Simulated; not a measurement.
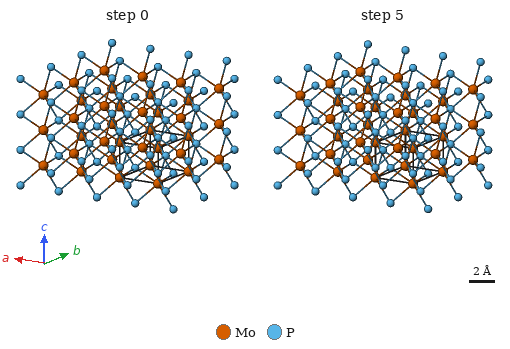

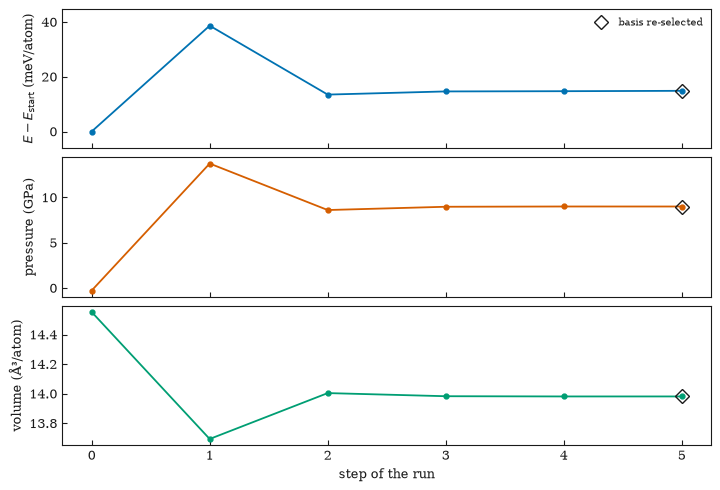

First and last geometry of a relaxation of a crystal of MoP (set up in P-6m2), with the history of the run. A ball-and-stick model of the cell of the calculation, repeated 3 × 2 × 2 with one cell outlined, seen from a free direction.

Computed with DFT PBE, scalar-relativistic, plane waves, PAW; settings changed.

The input:
```yaml
crystal:
  lattice:
    - [3.2444059765, 0.0, 0.0]
    - [-1.6222029882, 2.8097379958, 0.0]
    - [0.0, 0.0, 3.1928138414]
  atoms:
    - { symbol: Mo, position: [0.0, 0.0, 0.0] }
    - { symbol: P, position: [0.3333333333, 0.6666666667, 0.5] }
basis:
  ecutwfc: 420
kpoints:
  mp_grid: { grid: [18, 18, 14] }
hamiltonian:
  xc: pbe
scf:
  occupations: { method: tetrahedron }
output:
  forces: true
  eigenvalues: true
  stress: true
relax:
  adjacent_minimum: "off"
  f_tol: 0.001
  max_steps: 60
  cell: { stress_tol: 0.02, p_target: 9.0 }
```

Launched with:
```bash
dft run input.yaml --threads 1 --pin off --max-ram 3072MiB --backend cpu --events-out ev --progress --plain --runs-dir out
```

### What do the curves and the structures tell?

It converged. Over 4 accepted moves (5 points after the start) the energy rises by 14.9 meV per atom. With the target pressure of 9 GPa, the enthalpy E + pV changes by −17.2 meV per atom. All forces vanish by symmetry, so only the cell relaxes. Pressure: −0.28 GPa at the start and 9.00 GPa at the end. At 1 point the geometry stayed and the basis and grid were re-selected for the new cell (energy shift of 0.1 meV per atom at most each time). The atoms keep their places relative to the cell (all moves are under 0.005 Å). The drawn cell changes as follows: a = b 3.244 → 3.191 Å (−1.7 %), c 3.193 → 3.172 Å (−0.7 %); the volume changes by −3.9 %. Near-neighbour distances that change, for instance: Mo1–P2 2.461 → 2.431 Å. The space group stays P-6m2 (No. 187).

The run behind this (2 atoms in its input) took 64 s of wall time on one thread of Intel Xeon Platinum 8488C (Sapphire Rapids), with a peak memory of 0.51 GiB. The host was shared with other jobs. The program was a development build.
